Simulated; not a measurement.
Te2Pd, space group P-3m1 (No. 164), a = 4.054 Å, b = 4.054 Å, c = 5.183 Å, α = 90.00°, β = 90.00°, γ = 120.00°

```
site  Wyckoff       x       y       z
  Te       2d  0.3333  0.6667  0.2632
  Pd       1a  0.0000  0.0000  0.0000
```

Source: a calculation's input that goes back to an entry of the Crystallography Open Database (an earlier step may have relaxed or displaced it).

Describe the coordination of Pd.

PdTe6: a slightly distorted octahedron (coordination number 6, S = 0.77; next best trigonal prism, S = 16.5). Bonds: 6 × Pd–Te 2.71 Å. The next neighbour, not counted, lies at 4.05 Å.

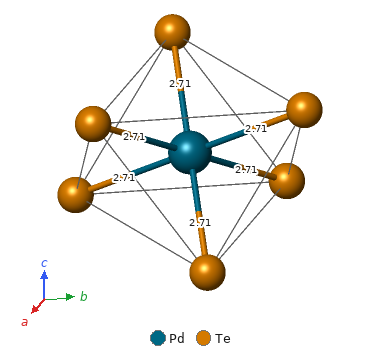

The polyhedron about Pd. Shape measures S are computed against regular polyhedra or, for capped shapes, the nearer of the equal-edge and equal-bond forms.

Cost: the r2SCAN single point behind this (3 atoms in its input) took 1.8 s (wall time) on 4 threads of Arm Neoverse V2. The host was shared, so the time is rough. The program was a development build.
